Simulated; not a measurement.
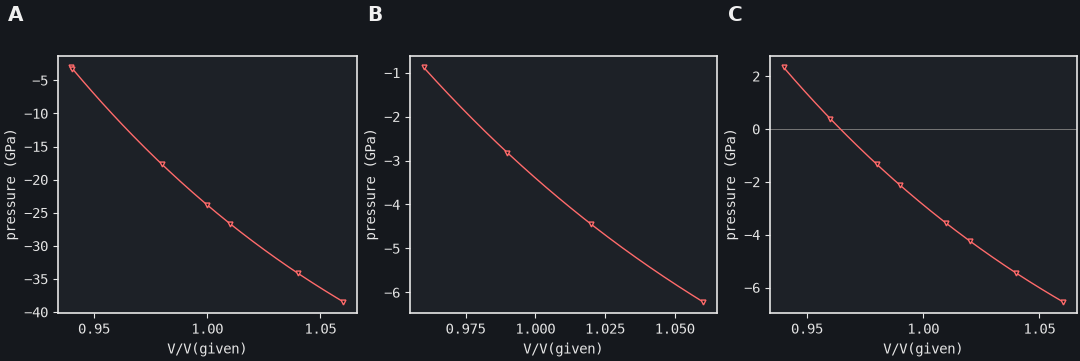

Each panel shows the pressure against V/V(given) for one of these solids: BaO, Fm-3m (No. 225), 20.8 Å³/atom; Re, Fm-3m (No. 225), 15.4 Å³/atom; ZnSe, F-43m (No. 216), 22.8 Å³/atom.

How it was computed, with an electronic-structure code: periodic Kohn-Sham DFT of a crystal at fixed atoms, scaled to the stated factor times the given cell; pressure positive in compression, energy less spherical unpolarised free atoms. Level: LDA.

Q: Match the panels to the solids.

A: A is Re (pressure from −38.4 GPa to −3.1 GPa); B is ZnSe (pressure from −6.210 GPa to −0.882 GPa); C is BaO (pressure from −6.534 GPa to 2.330 GPa).

For BaO, limits of the calculation: PAW files made with PBE; no spin-orbit coupling on heavy atoms.

For Re, limits of the calculation: cell far from its zero-pressure volume; no spin-orbit coupling on heavy atoms; the volumes run don't bracket the minimum of the energy, so any equilibrium value is extrapolated.

For ZnSe, limits of the calculation: PAW files made with PBE; the volumes run don't bracket the minimum of the energy, so any equilibrium value is extrapolated.

Cost: 19 timed runs behind this needed 1.6 to 12 s of wall time each (median 3 s), on one thread of various Arm Neoverse and Intel Xeon processors. Launch command: `dft run input.yaml --threads 1 --pin off --max-ram 3072MiB --backend cpu --events-out ev --progress --plain --runs-dir out`. The hosts were shared with other jobs. The program was a development build.
